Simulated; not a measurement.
**Run report: Ge, geometry relaxation**

- system: Ge (Fd-3m, 2 atoms in the cell)
- method: DFT PBEsol, scalar-relativistic, plane waves, PAW, no spin polarisation

The structure derives from an entry of the Crystallography Open Database. Figures and captions count atoms from 1; the log counts them from 0 in places.

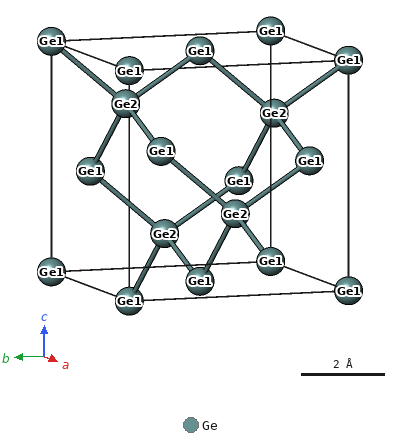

Figure 1. The starting structure (ball-and-stick view of the cell 4 times as large as that of the calculation, set on its symmetry axes, seen at an oblique angle; atoms are numbered from 1 in the order of the input). Near neighbours in the crystal (not all of them lie inside the picture): Ge has 4 Ge at 2.45 Å.

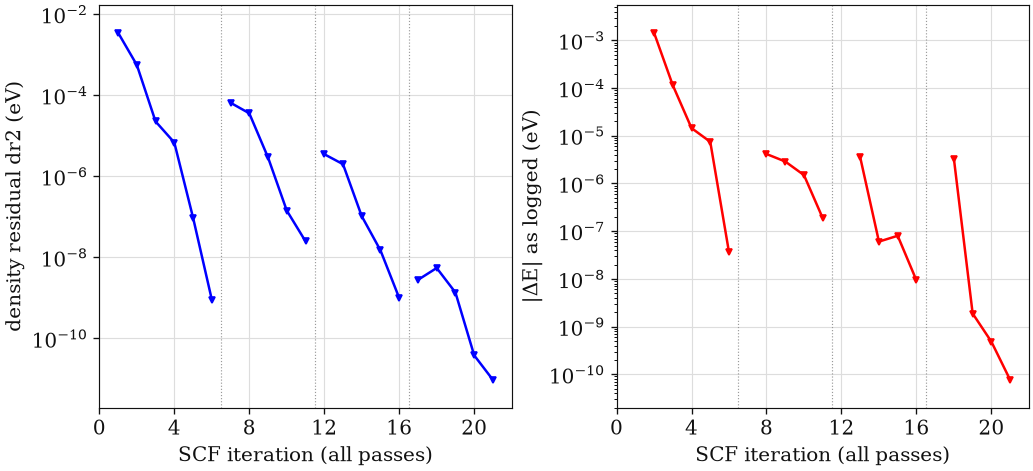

Figure 2. Convergence of the self-consistent field: density residual dr2 and size of the energy change against the SCF iteration. The dotted lines part the SCF passes of the relaxation: geometry steps, rejected trials and re-solves on a re-selected basis. The passes take 6, 5, 5 and 5 iterations.

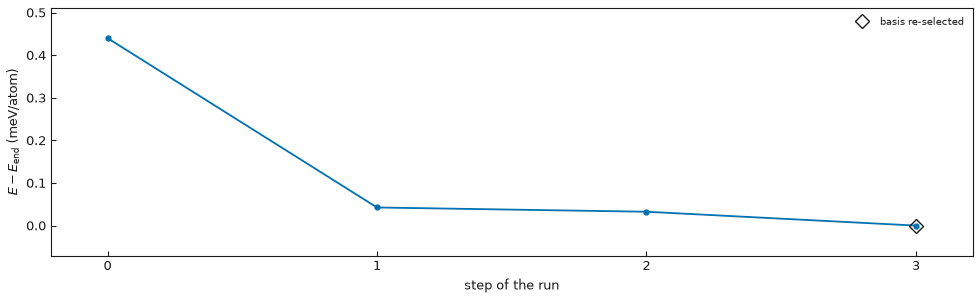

Figure 3. Progress of the relaxation, step by step (the first geometry is step 0 here and step 1 in the log). The energy falls by 0.4 meV per atom in 2 geometry steps. All forces vanish by symmetry, so only the cell relaxes. Pressure: 0.65 GPa at the start and 0.00 GPa at the end. No atom moves by more than 0.005 Å relative to the cell. Cell: a = b = c 5.658 → 5.676 Å (+0.3 %). Volume +1.0 %. Among the contacts that change: Ge1–Ge2 2.450 → 2.458 Å. The space group stays Fd-3m (No. 227). A last SCF at the same geometry on a re-selected plane-wave basis shifts the energy by next to nothing (0.0 meV per atom). (Atoms are counted from 1 in the order of the input.)

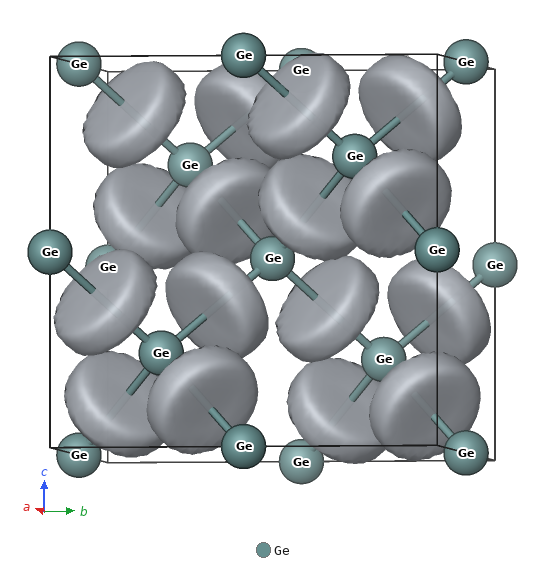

Figure 4. Isosurface of the ELF at 0.55 (grey), seen at an oblique angle. Only the valence region is drawn (cores and ρ < 0.01 e/Å³ removed). Sticks mark near contacts. The outline is the cell set on symmetry axes. Values along some short contacts: Ge–Ge (2.46 Å): the ELF peaks at about 0.75 between the atoms (localised, shared-pair bonding). In a PAW calculation such maps are meaningful between the atoms, not at the nuclei.

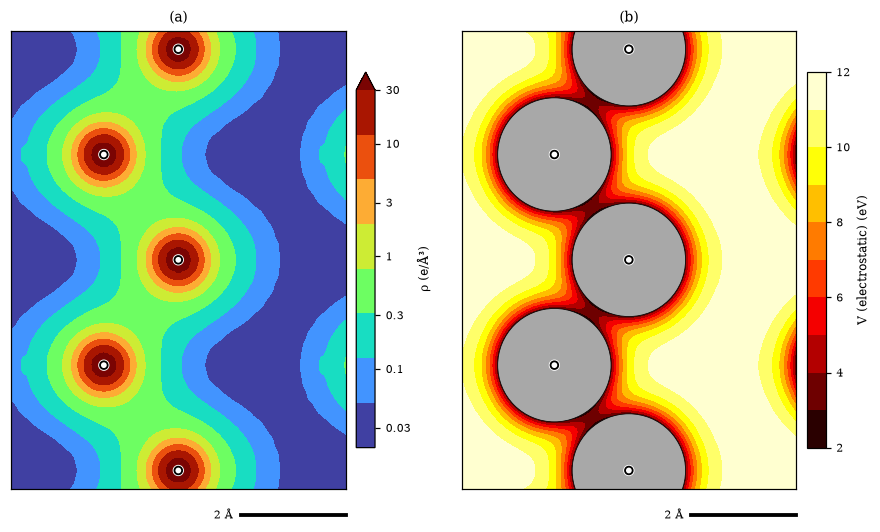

Figure 5. (a) valence electron density; (b) electrostatic potential energy of an electron on the (110) plane of the conventional cell. Circles mark the nuclei in the plane (Ge). Grey discs, where drawn, cover atomic cores. Ge–Ge (2.46 Å): ρ is about 0.5 e/Å³ halfway. Away from the nuclei the density in this plane falls to 0.02 e/Å³ at its lowest. Outside the cores the potential energy rises away from the atoms and is highest about 2.4 Å from the nearest atoms; outside the discs it spans about 10 eV, and its zero is arbitrary.

These pictures come from the run below.

The input:
```yaml
crystal:
  lattice:
    - [0.0, 2.82891, 2.82891]
    - [2.82891, 0.0, 2.82891]
    - [2.82891, 2.82891, 0.0]
  atoms:
    - { symbol: Ge, position: [0.0, 0.0, 0.0] }
    - { symbol: Ge, position: [0.25, 0.25, 0.25] }
basis:
  ecutwfc: 420
kpoints:
  mp_grid: { grid: [14, 14, 14] }
hamiltonian:
  xc: pbesol
scf:
  occupations: { method: gaussian, width: 0.1 }
output:
  forces: true
  stress: true
  eigenvalues: true
  write_density: true
  write_potential: true
  elf: true
  volumetric_format: npy
relax:
  adjacent_minimum: "off"
  f_tol: 0.005
  max_steps: 80
  cell: { stress_tol: 0.05 }
```

Launched with:
```bash
dft run input.yaml --threads 2 --pin off --max-ram 5120MiB --backend cpu --events-out ev --progress --plain --runs-dir out
```

Log:
```
Engine: dft, x86_64-unknown-linux-gnu
Pseudopotentials: kind: paw
Pseudopotential: Ge, paw, valence charge 14, recommended cutoff 420 eV (normal), Ge.paw
Functional definition: PBEsol
  exchange = pbesol_x
  correlation = pbesol_c
Crystal: 2 atoms, lattice volume = 45.278 Å³
Basis set: ecut = 420 eV, 893 PW (Γ), exchange–correlation on 54×54×54 points (8 copies of the dense FFT grid, shifted against one another)
Bands: 18, of which v1, the nominal top of the filled ones, is band 14 counted from 1 (13 counted from 0)
Symmetry: 48 space group operations
Space group: Fd-3m (ITA 227), of the structure as read, at distance tolerance 3.6e-5 Å
k-points: 104 of 2744
Non-local potential: Ge, projectors of the file, l = 0: 2, l = 1: 2, l = 2: 3, l = 3: 1
PAW form: soft (Blöchl's): semilocal exchange-correlation on the pseudo side does not see the compensation charge
PAW frozen core: Ge, regenerated for the run's functional, and the local potential with it (the file was generated under x = pbe(κ = 0.804, μ = 0.2195149727645171), c = pbe(β = 0.06672455060314922))
PAW one-centre angular grid: Ge, 590 points (default); XC on 64 Gauss nodes
Initial density: superposition of atomic densities (neutral atoms: chi_scale 0, normalization atom), corrected by the library's trained network
Initial wavefunctions: pseudopotential atomic-orbital guess
Functional: x = pbesol(κ = 0.804, μ = 0.12345679012345678), c = pbesol(β = 0.046)
SCF iter   1: F=—  HF=-8506.994430 eV  |F-HF|=—  |Δ(HF+E_count)|=         —  Δρ=2.54e-3  dr2=3.48e-3  ethr=1.77e-3  ⟨swp⟩=5.7  Hψ=8772  notcnv=0
preconditioner: auto → none  [insulator: Δε(μ)=0.113 eV  Ē_g=23.357 eV  σ=0.100 eV  W_gap=0.54  n_scr=14 (ndim 8)  ℏωp=29.2 eV  f_vac=0.080  D(μ)=0.04/eV (n_scr^D=0)  ε∞_Penn≈2.6]
SCF iter   2: F=—  HF=-8506.992979 eV  |F-HF|=—  |Δ(HF+E_count)|=   1.45e-3  Δρ=1.25e-3  dr2=5.57e-4  ethr=1.24e-5  ⟨swp⟩=2.2  Hψ=3409  notcnv=0
SCF iter   3: F=—  HF=-8506.993094 eV  |F-HF|=—  |Δ(HF+E_count)|=   1.15e-4  Δρ=2.58e-4  dr2=2.25e-5  ethr=1.99e-6  ⟨swp⟩=2.0  Hψ=3329  notcnv=0
SCF iter   4: F=—  HF=-8506.993079 eV  |F-HF|=—  |Δ(HF+E_count)|=   1.45e-5  Δρ=1.67e-4  dr2=6.81e-6  ethr=8.02e-8  ⟨swp⟩=2.0  Hψ=3331  notcnv=0
SCF iter   5: F=—  HF=-8506.993072 eV  |F-HF|=—  |Δ(HF+E_count)|=   7.47e-6  Δρ=1.96e-5  dr2=9.58e-8  ethr=2.43e-8  ⟨swp⟩=2.0  Hψ=3329  notcnv=0
SCF iter   6: F=-8506.993072 eV  HF=-8506.993072 eV  |F-HF|=2.09e-9  |Δ(HF+E_count)|=   3.62e-8  Δρ=2.07e-6  dr2=9.13e-10  ethr=3.42e-10  ⟨swp⟩=8.1  Hψ=12809  notcnv=0
SCF 1 converged in 6 iterations: F = -8506.993072 eV  dr2 = 9.13e-10
  greatest PAW one-centre occupation: 0.998 electrons in one spin orbital (limit 2), on the Ge atom at site 1 (counted from 0), in its partial waves of l = 2
relax step   1: F+E_penalty+E_count = -8506.99307175 eV  Δ(F+E_penalty+E_count) = +0.000e0 eV  max|allowed force component| = 1.388e-17 eV/Å  Δτ_max = 0.0000 Å  P = +0.654 GPa  Ω = 45.278 Å³  (6 SCF iters, dr2 threshold 1.00e-7 eV, accepted)
Crystal: 2 atoms, lattice volume = 45.629 Å³
Initial density: handed on by an earlier stage of this run
Initial wavefunctions: those handed on with the density
iter 1 solved again at ethr=3.11e-7 eV; its pass at ethr=3.10e-3 eV (dr2=8.71e-5 eV) is discarded
SCF iter   1: F=—  HF=-8506.993873 eV  |F-HF|=—  |Δ(HF+E_count)|=         —  Δρ=3.47e-4  dr2=6.51e-5  ethr=3.11e-7  ⟨swp⟩=2.0  Hψ=10140  notcnv=0
preconditioner: auto → Kerker (q_TF=auto, 2.515 Å⁻¹)  [metal: Δε(μ)=0.092 eV  Ē_g=23.373 eV  σ=0.100 eV  W_gap=0.45  n_scr=14 (ndim 8)  ℏωp=29.1 eV  f_vac=0.058  D(μ)=0.05/eV (n_scr^D=0)]
SCF iter   2: F=—  HF=-8506.993869 eV  |F-HF|=—  |Δ(HF+E_count)|=   4.15e-6  Δρ=2.36e-4  dr2=3.58e-5  ethr=2.33e-7  ⟨swp⟩=1.0  Hψ=1872  notcnv=0
SCF iter   3: F=—  HF=-8506.993866 eV  |F-HF|=—  |Δ(HF+E_count)|=   2.89e-6  Δρ=5.40e-5  dr2=2.92e-6  ethr=1.28e-7  ⟨swp⟩=1.2  Hψ=1894  notcnv=0
SCF iter   4: F=—  HF=-8506.993867 eV  |F-HF|=—  |Δ(HF+E_count)|=   1.50e-6  Δρ=2.43e-5  dr2=1.43e-7  ethr=7.14e-10  ⟨swp⟩=6.2  Hψ=12234  notcnv=0
SCF iter   5: F=-8506.993867 eV  HF=-8506.993867 eV  |F-HF|=5.31e-8  |Δ(HF+E_count)|=   1.88e-7  Δρ=8.75e-6  dr2=2.50e-8  ethr=5.10e-10  ⟨swp⟩=8.0  Hψ=12672  notcnv=0
SCF 2 converged in 5 iterations: F = -8506.993867 eV  dr2 = 2.50e-8
relax step   2: F+E_penalty+E_count = -8506.99386709 eV  Δ(F+E_penalty+E_count) = -7.953e-4 eV  max|allowed force component| = 6.187e-17 eV/Å  Δτ_max = 0.0000 Å  P = +0.122 GPa  Ω = 45.629 Å³  energy of the carried Pulay correction = -5.085e-5 eV  (5 SCF iters, dr2 threshold 2.00e-7 eV, accepted)
Crystal: 2 atoms, lattice volume = 45.710 Å³
iter 1 solved again at ethr=1.61e-8 eV; its pass at ethr=3.10e-3 eV (dr2=4.52e-6 eV) is discarded
SCF iter   1: F=—  HF=-8506.993891 eV  |F-HF|=—  |Δ(HF+E_count)|=         —  Δρ=7.82e-5  dr2=3.51e-6  ethr=1.61e-8  ⟨swp⟩=2.0  Hψ=10137  notcnv=0
preconditioner: auto → Kerker (q_TF=auto, 2.514 Å⁻¹)  [metal: Δε(μ)=0.088 eV  Ē_g=23.367 eV  σ=0.100 eV  W_gap=0.43  n_scr=14 (ndim 8)  ℏωp=29.1 eV  f_vac=0.058  D(μ)=0.05/eV (n_scr^D=0)]
SCF iter   2: F=—  HF=-8506.993887 eV  |F-HF|=—  |Δ(HF+E_count)|=   3.54e-6  Δρ=5.40e-5  dr2=1.99e-6  ethr=1.25e-8  ⟨swp⟩=1.0  Hψ=1872  notcnv=0
SCF iter   3: F=—  HF=-8506.993887 eV  |F-HF|=—  |Δ(HF+E_count)|=   6.05e-8  Δρ=1.30e-5  dr2=1.04e-7  ethr=7.11e-9  ⟨swp⟩=2.0  Hψ=2285  notcnv=0
SCF iter   4: F=—  HF=-8506.993887 eV  |F-HF|=—  |Δ(HF+E_count)|=   8.02e-8  Δρ=7.41e-6  dr2=1.49e-8  ethr=1.33e-10  ⟨swp⟩=7.2  Hψ=11186  notcnv=0
SCF iter   5: F=-8506.993887 eV  HF=-8506.993887 eV  |F-HF|=2.46e-9  |Δ(HF+E_count)|=   9.32e-9  Δρ=1.54e-6  dr2=9.97e-10  ethr=5.32e-11  ⟨swp⟩=6.5  Hψ=9801  notcnv=0
SCF 3 converged in 5 iterations: F = -8506.993887 eV  dr2 = 9.97e-10
relax step   3: F+E_penalty+E_count = -8506.99388713 eV  Δ(F+E_penalty+E_count) = -2.004e-5 eV  max|allowed force component| = 4.626e-17 eV/Å  Δτ_max = 0.0000 Å  P = +0.002 GPa  Ω = 45.710 Å³  energy of the carried Pulay correction = -6.260e-5 eV  (5 SCF iters, dr2 threshold 3.74e-8 eV, accepted)
Initial wavefunctions: pseudopotential atomic-orbital guess (no wavefunctions were taken with the density)
iter 1 solved again at ethr=2.35e-7 eV; its pass at ethr=3.10e-3 eV (dr2=6.57e-5 eV) is discarded
SCF iter   1: F=—  HF=-8506.993955 eV  |F-HF|=—  |Δ(HF+E_count)|=         —  Δρ=5.39e-6  dr2=2.79e-9  ethr=2.35e-7  ⟨swp⟩=2.4  Hψ=12827  notcnv=0
eigensolver tolerance schedule: the retry pair's looser diagonalisation over-reported the residual by 23581.82 of it (diagonalisation noise at an unbounded share of the residual, at the tolerance the schedule requests for it); recorded, not acted on — ethr = c·dr2/N_el stays at c = 1.0e-1
SCF iter   2: F=—  HF=-8506.993952 eV  |F-HF|=—  |Δ(HF+E_count)|=   3.27e-6  Δρ=5.31e-6  dr2=5.48e-9  ethr=9.95e-12  ⟨swp⟩=3.0  Hψ=4527  notcnv=0
SCF iter   3: F=—  HF=-8506.993952 eV  |F-HF|=—  |Δ(HF+E_count)|=   1.88e-9  Δρ=2.56e-6  dr2=1.36e-9  ethr=9.95e-12  ⟨swp⟩=2.0  Hψ=3148  notcnv=0
SCF iter   4: F=—  HF=-8506.993952 eV  |F-HF|=—  |Δ(HF+E_count)|=  4.82e-10  Δρ=2.81e-7  dr2=3.84e-11  ethr=4.86e-12  ⟨swp⟩=2.0  Hψ=2189  notcnv=0
SCF iter   5: F=-8506.993952 eV  HF=-8506.993952 eV  |F-HF|=1.09e-11  |Δ(HF+E_count)|=  7.64e-11  Δρ=1.21e-7  dr2=9.53e-12  ethr=1.00e-12  ⟨swp⟩=5.0  Hψ=7079  notcnv=0
SCF 4 converged in 5 iterations: F = -8506.993952 eV  dr2 = 9.53e-12
relax step   4: F+E_penalty+E_count = -8506.99395170 eV  Δ(F+E_penalty+E_count) = -6.457e-5 eV  max|allowed force component| = 5.551e-17 eV/Å  Δτ_max = 0.0000 Å  P = +0.002 GPa  Ω = 45.710 Å³  stress off target by 2.39e-3 GPa  SCF on the basis re-selected at this cell (its energy is not comparable with the rows above)  (5 SCF iters)
basis re-selected at this cell: Δ(F+E_penalty+E_count) = -6.457e-5 eV, ΔP = +0.000 GPa vs the last step (what re-selecting the basis moved, of the pressure what is left beyond the Pulay correction that the steps carried, after the strain that the cell walked since its last selection, with what the two solves' SCF thresholds leave and, on support functions, any second-order correction that the steps lacked; it is no measure of the basis error at this ecutwfc). This SCF's stress stands 2.39e-3 GPa from its target on what of the cell is left free (relax.cell.stress_tol is 5.00e-2 GPa) and its largest allowed force component is 5.55e-17 eV/Å (relax.f_tol is 5.00e-3 eV/Å): within both
SCF converged after 5 iterations
Free energy (F): -8506.993952 eV
Harris-Foulkes:  -8506.993952 eV  (|F-HF|=1.09e-11)
Internal energy: -8506.993706 eV  (E = F + TS)
E sigma→0 (E₀):  -8506.993829 eV
Entropy (-TS):   -0.000246 eV (-0.123 meV/atom)
Fermi energy:    8.330602 eV
--- Per-component energies (eV) ---
  E_band       = -305.524390
  E_kinetic    = 222.985078
  E_local      = -4957.841729  (includes V_loc(G=0)·N_el)
  E_nonlocal   = 840.238411
  E_hartree    = 2172.511563
  E_xc         = -149.891889
  E_vxc        = -129.403815  (∫ρ·V_xc dr)
  E_paw        = -3958.192868  (= ΣΔE_a)
  E_vpaw       = -626.526326  (= ΣTr[D̂ρ^β])
  E_aug_tail   = 0.000813  (compensation charges beyond the density's cutoff)
  E_ewald      = -2678.638957
  E_core_change = 1.835872  (= ΣΔE_core)
  E_smearing   = -0.000246  (= −TS)
  E_closure    = -0.000000  (closes the sum)
  Σ components = -8506.993952   (vs F -8506.993952, Δ=0.00e0)
--- Forces (eV/Å), atoms counted from 1 ---
  atom   1  Ge    -0.00000000    -0.00000000    -0.00000000
  atom   2  Ge     0.00000000     0.00000000     0.00000000
  max |Σ_I F_I| component: 7.40e-17 eV/Å
--- Stress (GPa, compression-positive) ---
        0.002389       0.000000       0.000000
       -0.000000       0.002389      -0.000000
        0.000000      -0.000000       0.002389
  P = ⅓ Tr σ = 0.0024 GPa (0.024 kbar)
--- Band table (eV; the first three rows and the last of 104) ---
  k-point 0: bands = ["-16.4824", "-16.4824", "-16.4824", "-16.4469", "-16.4469", "-16.2403", "-16.2403", "-16.2403", "-16.2280", "-16.2280", "-4.4074", "8.2119", "8.3153", "8.3153", "8.3153", "10.8378", "10.8378", "10.8378"]
  k-point 1: bands = ["-16.4856", "-16.4856", "-16.4815", "-16.4426", "-16.4426", "-16.2458", "-16.2458", "-16.2413", "-16.2232", "-16.2232", "-4.3454", "6.9663", "8.1901", "8.1901", "9.1324", "11.0046", "11.0046", "11.1013"]
  k-point 2: bands = ["-16.4919", "-16.4919", "-16.4792", "-16.4333", "-16.4333", "-16.2545", "-16.2545", "-16.2440", "-16.2161", "-16.2161", "-4.1611", "5.5816", "7.9041", "7.9041", "9.2458", "11.3862", "11.3862", "11.9994"]
  k-point 103: bands = ["-16.5284", "-16.5284", "-16.3928", "-16.3928", "-16.3412", "-16.3412", "-16.3094", "-16.3094", "-16.1759", "-16.1759", "-0.4578", "-0.4578", "4.4571", "4.4571", "11.9182", "11.9182", "13.6246", "13.6246"]
--- Relaxed structure (3 steps of the walk, 3 accepted, 1 SCFs on fresh bases) ---
  F+E_penalty+E_count = -8506.99395170 eV   max|allowed force component| = 5.551e-17 eV/Å   (the final SCF, on the basis selected at the relaxed cell)
  cell:  # Å, volume = 45.7102 Å³
    - [3.0413001821345556e-34, 2.8378823598877747, 2.8378823598877747]
    - [2.8378823598877747, 5.159064183306786e-34, 2.8378823598877747]
    - [2.8378823598877747, 2.8378823598877747, 1.751534136307862e-35]
  atoms:
    - { symbol: Ge, position: [1.5956316415713413e-35, -2.7303030311331846e-35, 2.7303030311331846e-35] }
    - { symbol: Ge, position: [0.25, 0.25, 0.25] }
```

Trajectory as extended XYZ (Å, eV, eV/Å), 4 frames, from step=1 to step=4:
```
2
Lattice="0.0000 2.8289 2.8289 2.8289 0.0000 2.8289 2.8289 2.8289 0.0000" Properties=species:S:1:pos:R:3:forces:R:3 step=1 energy=-8506.99307 pressure_GPa=0.65
Ge    0.0000    0.0000    0.0000    0.0000   0.0000   0.0000
Ge    1.4145    1.4145    1.4145    0.0000   0.0000   0.0000
2
Lattice="0.0000 2.8362 2.8362 2.8362 0.0000 2.8362 2.8362 2.8362 0.0000" Properties=species:S:1:pos:R:3:forces:R:3 step=2 energy=-8506.99387 pressure_GPa=0.12
Ge    0.0000    0.0000    0.0000    0.0000   0.0000   0.0000
Ge    1.4181    1.4181    1.4181    0.0000   0.0000   0.0000
2
Lattice="0.0000 2.8379 2.8379 2.8379 0.0000 2.8379 2.8379 2.8379 0.0000" Properties=species:S:1:pos:R:3:forces:R:3 step=3 energy=-8506.99389 pressure_GPa=0.00
Ge    0.0000    0.0000    0.0000    0.0000   0.0000   0.0000
Ge    1.4189    1.4189    1.4189    0.0000   0.0000   0.0000
2
Lattice="0.0000 2.8379 2.8379 2.8379 0.0000 2.8379 2.8379 2.8379 0.0000" Properties=species:S:1:pos:R:3:forces:R:3 step=4 energy=-8506.99395 pressure_GPa=0.00
Ge    0.0000    0.0000    0.0000    0.0000   0.0000   0.0000
Ge    1.4189    1.4189    1.4189    0.0000   0.0000   0.0000
```

Summary:

```tsv
quantity	value
outcome	converged
space group (tolerance 0.01 Å)	Fd-3m (227)
electrons treated	28
free energy	−8506.9940 eV
Fermi energy	8.331 eV
gap on the k-point mesh	none (metallic)
pressure	0.00 GPa
final volume	45.71 Å³
largest force (length of the vector) at the end	under 0.001 eV/Å
final cell	a = 4.013 Å, b = 4.013 Å, c = 4.013 Å, α = 60.00°, β = 60.00°, γ = 60.00°
hardware	2 threads of Intel Xeon Gold (Sapphire Rapids), 64 GiB of memory available, shared host
wall time	5.5 s (CPU time 11 s)
peak memory	0.42 GiB
```
